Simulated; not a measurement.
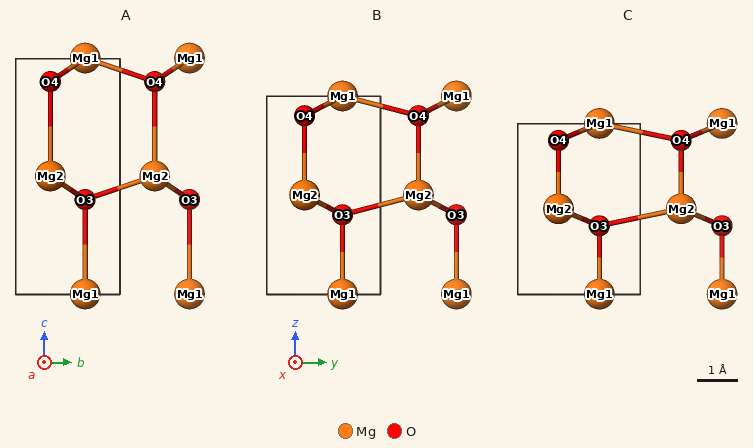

Crystalline MgO (P6_3mc): the ratio of the cell's length along z to its lengths across, counted as 1 for the reference, is changed at fixed volume (a c/a path), with the atoms kept at their fractional coordinates. x, y and z are the Cartesian axes of the input. The picture is a ball-and-stick view of the cell of the calculation, repeated 2 × 2 × 1 with one cell outlined, seen along the a axis.

All numbers below come from an electronic-structure code, DFT PBE, scalar-relativistic, plane waves, PAW. Settings: plane-wave cutoff 420 eV; k-point mesh 9 × 9 × 6; occupations gaussian; smearing width 0.05 eV; no spin polarisation. Energies (free energies at the smearing named) are counted from the cell as listed in its source, which wasn't relaxed.

### Rank the frames from lowest to highest energy.

Lowest first: B (the relative ratio 1.00, 0 meV/atom), C (the relative ratio 0.80, 279 meV/atom), A (the relative ratio 1.30, 303 meV/atom). Over the whole scan: of the computed points the lowest is at the relative ratio 1.00, 0 meV/atom. At the ends of the scan the energy is 279 meV/atom (0.80) and 303 meV/atom (1.30). The unrelaxed reference is under a pressure of 3.3 GPa. The distortion keeps the space group P6_3mc. At the relative ratio 1.30 the cell of the drawing goes a 3.308 → 3.031 Å, b 3.308 → 3.031 Å, c 4.983 → 5.935 Å.

Timing: 9 of the runs behind this (PBE single point; inputs of 4 atoms) needed 3.4 to 3.9 s of wall time each (median 3.6 s), on one thread (processor not recorded). The program was a development build.
